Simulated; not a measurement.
Consider this structure.

```
Sn O
1.0
     3.30468    0.00000    0.00000
     0.00000    5.58899    0.00000
     0.00000    0.00000    4.22197
Sn O
2 2
Direct
  0.00000 0.23191 0.51314
  0.50000 0.76809 0.01314
  0.00000 0.89125 0.73686
  0.50000 0.10875 0.23686
```

### Work out the structure from the coordinates.

The material is SnO. It belongs to space group Pmn2_1 (No. 31) and has a primitive orthorhombic lattice. One cell contains 2 Sn, 2 O, 4 atoms in all. Sn bonds to three O in a trigonal pyramidal arrangement at 2.13 to 2.14 Å. The O atoms are each bonded to three Sn at 2.13 to 2.14 Å. The contacts within bonding distance build SnO layers parallel to (010).

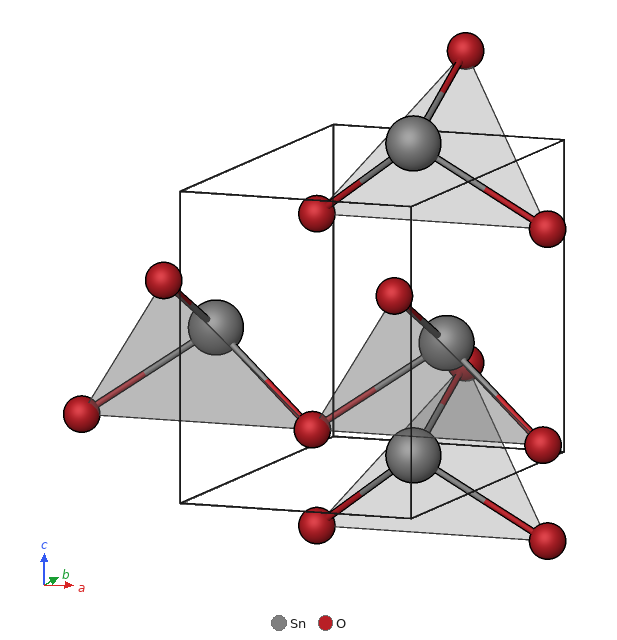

A polyhedral rendering, viewed slightly off an axis. The conventional unit cell is outlined; an atom on or near a face, edge or corner is repeated at each equivalent position. A few atoms beyond the faces are included. Colours: tin grey, oxygen red.

Its origin is a structure listed in the Materials Project. The cell was then strained or its atoms displaced on purpose. An electronic-structure calculation with the program was run on it.

The PBEsol+D3(BJ) single point behind this (4 atoms in its input) took 16 s of wall time on one thread of Intel Xeon at 2.5 GHz (Skylake/Cascade Lake), with a peak memory of 0.4 GiB. The host was shared, so the time is rough. The program was a development build.
